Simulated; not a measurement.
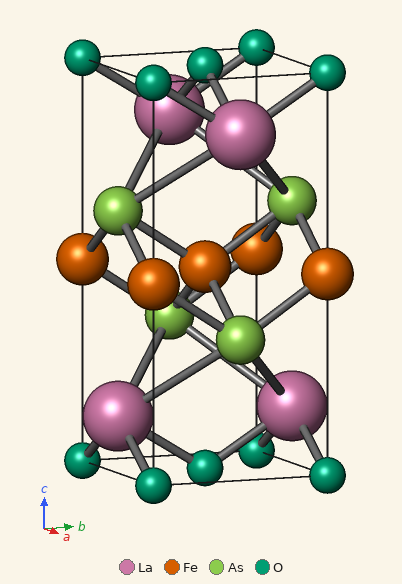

Ball-and-stick representation of a periodic structure, projected slightly off an axis. The conventional unit cell is drawn as a box. Cell: a = 4.01 Å, b = 4.01 Å, c = 8.70 Å, α = 90.00°, β = 90.00°, γ = 90.00°.

Shown is a structure as deposited in the Crystallography Open Database, scaled to 98.5 % of the listed volume, as it stood before any relaxation. It was run through an electronic-structure code as a DFT input.

Q: Notes on the structure:

A: The structure is one of LaFeAsO. Its lattice is primitive tetragonal, its space group P4/nmm (No. 129). In the cell are 2 La, 2 Fe, 2 As, 2 O, which makes 2 formula units. Neighbours within bonding distance: La 8, Fe 4, As 8 and O 4. Some metal-metal contacts may not be counted.

Level of theory and settings: DFT, PAW plane waves, PBE+U, a 420 eV plane-wave basis, a 6×6×3 sampling of the Brillouin zone, Fermi-Dirac smearing of 0.12 eV, U_eff = 4.93 eV on Fe d, collinear spins.

Q: Which atoms carry magnetic moments in this run, and how do they order?

A: The state reached is antiferromagnetic. Sizes: Fe 2.8 μB; net moment 0.0 μB in the run's cell of 8 atoms.

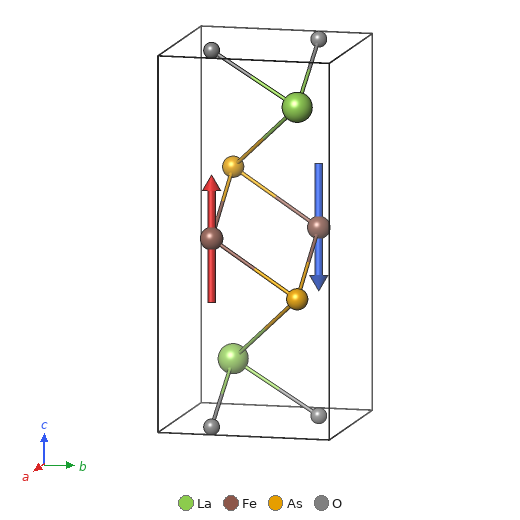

Site moments above 0.25 μB as arrows, small induced ones on non-metal atoms left out (red along the largest or up, blue against, purple across). The run's cell of 8 atoms is drawn, so axes and origin can differ from the first picture.

Q: What is the band gap, if any?

A: No gap: in this calculation bands cross the Fermi level.

Q: How are the electrons shared out in a Bader analysis?

A: La +1.91 e; Fe +0.40 e; As -1.02 e; O -1.29 e.

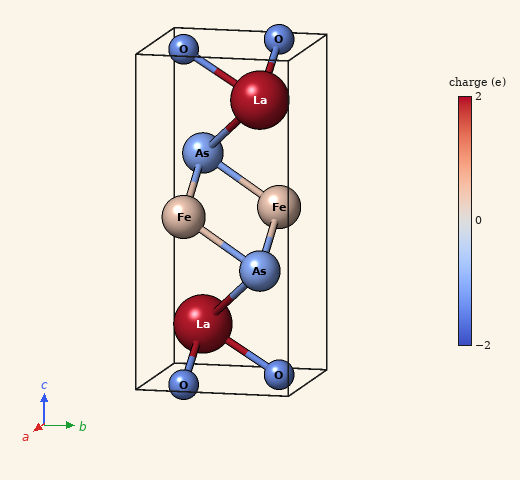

The atoms coloured by those charges. The run's cell of 8 atoms is drawn, so axes and origin can differ from the first picture.

Q: Does the calculation find this structure at rest?

A: No. The largest force is 1.26 eV/Å, on As. The pressure is 10.3 GPa, so the cell would expand.

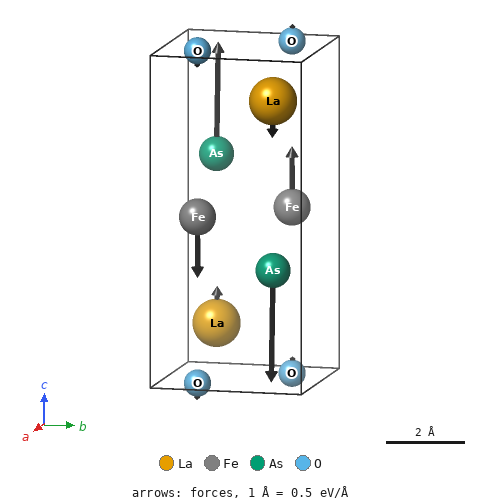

The forces as arrows. The run's cell of 8 atoms is drawn, so axes and origin can differ from the first picture.

The run behind this (8 atoms in its input) took 3.2 min on 2 threads (processor not recorded). The program was a development build.
